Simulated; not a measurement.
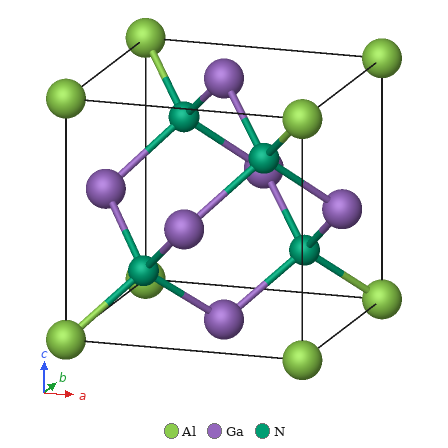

System: AlGa₃N₄, space group P-43m (No. 215). The picture shows the cell.

Input file:
```
crystal:
  lattice:
    - [4.4269587433, 0.0, 0.0]
    - [0.0, 4.4269587433, 0.0]
    - [0.0, 0.0, 4.4269587433]
  atoms:
    - { symbol: Al, position: [0.0, 0.0, 0.0] }
    - { symbol: Ga, position: [0.5, 0.5, 0.0] }
    - { symbol: Ga, position: [0.5, 0.0, 0.5] }
    - { symbol: Ga, position: [0.0, 0.5, 0.5] }
    - { symbol: "N", position: [0.7548254428, 0.7548254428, 0.2451745572] }
    - { symbol: "N", position: [0.7548254428, 0.2451745572, 0.7548254428] }
    - { symbol: "N", position: [0.2451745572, 0.7548254428, 0.7548254428] }
    - { symbol: "N", position: [0.2451745572, 0.2451745572, 0.2451745572] }
basis:
  ecutwfc: 420
kpoints:
  mp_grid: { grid: [6, 6, 6] }
hamiltonian:
  xc: lda
scf:
  occupations: { method: fixed }
output:
  forces: true
  stress: true
  eigenvalues: true
  polarization: {}
elastic:
  mode: relaxed_ion
  stencil: two_point
```

Command:
```bash
dft run input.yaml --threads 2 --pin off --max-ram 6144MiB --backend cpu --events-out ev --progress --plain --runs-dir out
```

Computed with an electronic-structure code: proper piezoelectric stress tensor of an insulator from Berry phases at small strains, Voigt columns xx yy zz yz xz xy, Cartesian axes of the cell vectors; plane waves with PAW datasets, Γ-centred k mesh. Level: LDA, no spin polarisation.

wave cutoff 420 eV; k mesh 6×6×6; occupations fixed; pressure 0 GPa; ions relaxed; strain amplitude 0.002.

Describe the result: the piezoelectric tensor e in Voigt notation.

The largest components, equal in size at 0.472 C/m², are e14, e25 and e36. Three components exceed 1 % of the largest: e14 = 0.472, e25 = 0.472, e36 = 0.472 C/m².

```json
{"": "x", "xx": "0.000", "yy": "0.000", "zz": "0.000", "yz": "0.472", "xz": "0.000", "xy": "0.000"}
{"": "y", "xx": "0.000", "yy": "0.000", "zz": "0.000", "yz": "0.000", "xz": "0.472", "xy": "0.000"}
{"": "z", "xx": "0.000", "yy": "0.000", "zz": "0.000", "yz": "0.000", "xz": "0.000", "xy": "0.472"}
```

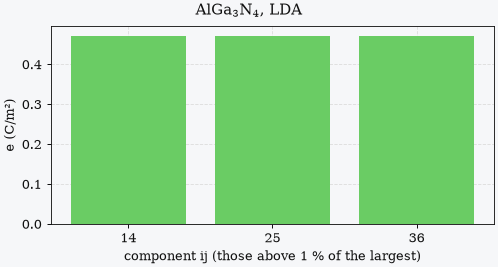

Time and hardware: a run of the LDA elastic-constant calculation behind this (8 atoms in its input) needed 5.8 min of wall time on 2 threads of Intel Xeon at 2.5 GHz (Skylake/Cascade Lake), with a peak memory of 0.6 GiB. The host was shared with other jobs. The program was a development build.
